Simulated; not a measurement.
System: TiCr₂, space group Fd-3m (No. 227).

The given structure:
```cif
data_structure
_symmetry_space_group_name_H-M 'P 1'
_symmetry_Int_Tables_number 1
_cell_length_a 4.8244
_cell_length_b 4.8244
_cell_length_c 4.8244
_cell_angle_alpha 60.000
_cell_angle_beta 60.000
_cell_angle_gamma 60.000
_cell_volume 79.40
loop_
_atom_site_label
_atom_site_type_symbol
_atom_site_fract_x
_atom_site_fract_y
_atom_site_fract_z
_atom_site_occupancy
Ti1 Ti 0.50000 0.50000 0.50000 1
Ti2 Ti 0.75000 0.75000 0.75000 1
Cr1 Cr 0.62500 0.12500 0.12500 1
Cr2 Cr 0.12500 0.12500 0.12500 1
Cr3 Cr 0.12500 0.12500 0.62500 1
Cr4 Cr 0.12500 0.62500 0.12500 1
```

Calculation: third-order Birch-Murnaghan fit to density functional energies at scaled volumes of the given relaxed cell, shape and atoms relaxed at each volume (as far as symmetry leaves them free); energies count from the fitted minimum; plane waves with PAW datasets, Γ-centred k mesh. Level: r2SCAN, no spin polarisation.

- wave cutoff: 500 eV
- k mesh: 10×10×10
- occupations: Gaussian
- smearing width: 0.1 eV

Predict the energy above the minimum against volume. The volume takes the values 12.439, 12.836, 13.233, 13.630, 14.027 Å³/atom.

A third-order Birch–Murnaghan fit gives V0 = 13.23 Å³/atom, B0 = 211 GPa and B′ = 4.0. The energy above the minimum is 34.8 meV/atom at volume 12.439 Å³/atom and 28.5 meV/atom at 14.027 Å³/atom; the lowest computed point is at volume 13.233 Å³/atom (0.0 meV/atom), and no other minimum shows. The solid is metallic at every point.

| volume (Å³/atom) | energy above the minimum (meV/atom) |
| --- | --- |
| 12.439 | 34.8 |
| 12.836 | 8.3 |
| 13.233 | 0.0 |
| 13.630 | 7.5 |
| 14.027 | 28.5 |

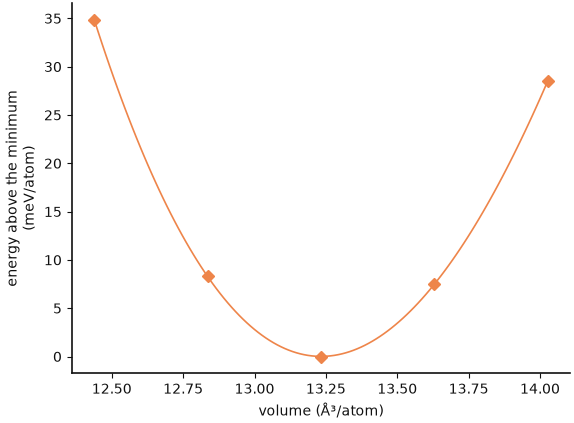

Caveats: no spin polarisation, a magnetic state may lie lower.

Wall times with 6 atoms in the input, where recorded: r2SCAN single point (4 runs), 11 s each; r2SCAN cell relaxation, 32 s. They ran on one thread of Intel Xeon 6975P-C (Granite Rapids). Launch command: `dft run input.yaml --threads 1 --pin off --max-ram 2560MiB --backend cpu --events-out ev --progress --plain --runs-dir out`. The times give a sense of scale, and aren't a controlled comparison. The hosts were shared with other jobs. The program was a development build.
